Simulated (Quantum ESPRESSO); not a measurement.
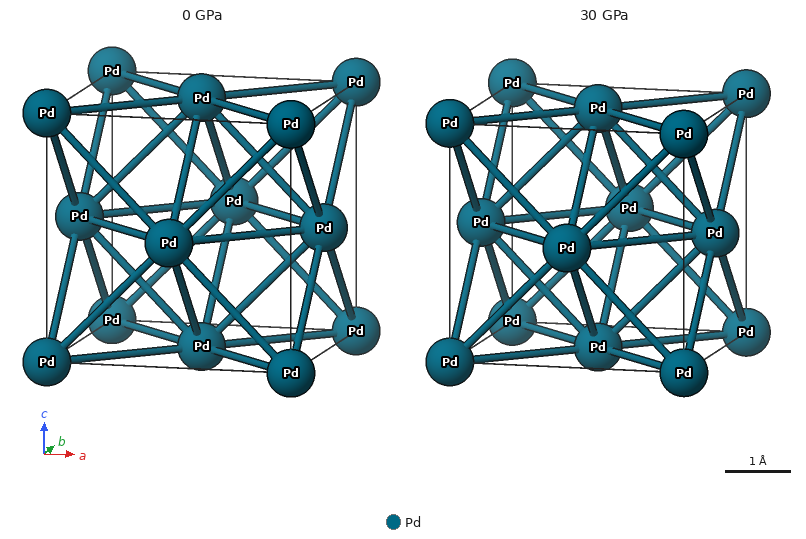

Crystalline Pd (set up in Fm-3m), relaxed (cell and atoms) at several target pressures. The picture shows the first and the last member. The picture is a ball-and-stick view of the conventional cell (4 times the calculation's cell), seen slightly off an axis. Lengths and directions refer to the drawn axes.

Computed with Quantum ESPRESSO 7.5: PBE, SSSP 1.3 efficiency PBE. (plane-wave cutoff 938.8 eV; k-point mesh 12 × 12 × 12; occupations fermi-dirac; smearing width 0.05 eV; no spin polarisation)

```tsv
pressure (GPa)	volume (Å³/atom)	a (Å)
0	15.304	3.941
2	15.129	3.926
5	14.889	3.905
10	14.536	3.874
20	?	?
30	13.491	3.779
```

Q: Estimate the missing row from the others, and compare with the calculation.

A: Murnaghan's form V = V₀(1 + B′P/B₀)^(−1/B′), with V₀ = 15.304 Å³ from the row at zero pressure, fits the other rows with B₀ = 170 GPa and B′ = 5.09 (largest miss 0.002 Å³). At 20 GPa it gives 15.304 × (1 + 5.09 × 20/170)^(−1/5.09) = 13.956 Å³ per atom. The calculation gives 13.955 Å³/atom (a = 3.822 Å). The estimate is 0.001 Å³/atom too high. From the first member to the last: Pd–Pd 2.787 → 2.672 Å.

The whole series:

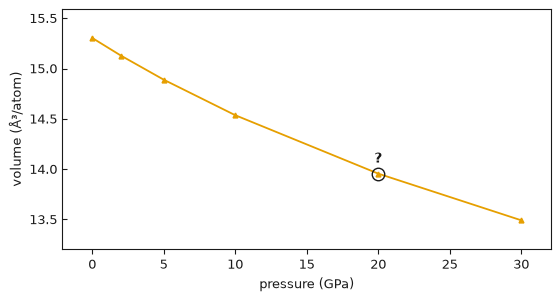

Whether another phase lies lower wasn't checked.

Cost: 6 timed runs behind this (PBE cell relaxation) took 51 to 79 s of wall time each (median 59 s), on one thread of Arm Neoverse V1. Launch command: `OMP_NUM_THREADS=1 pw.x -in pw.in > pw.out`. The hosts were shared with other jobs, which can slow a run.
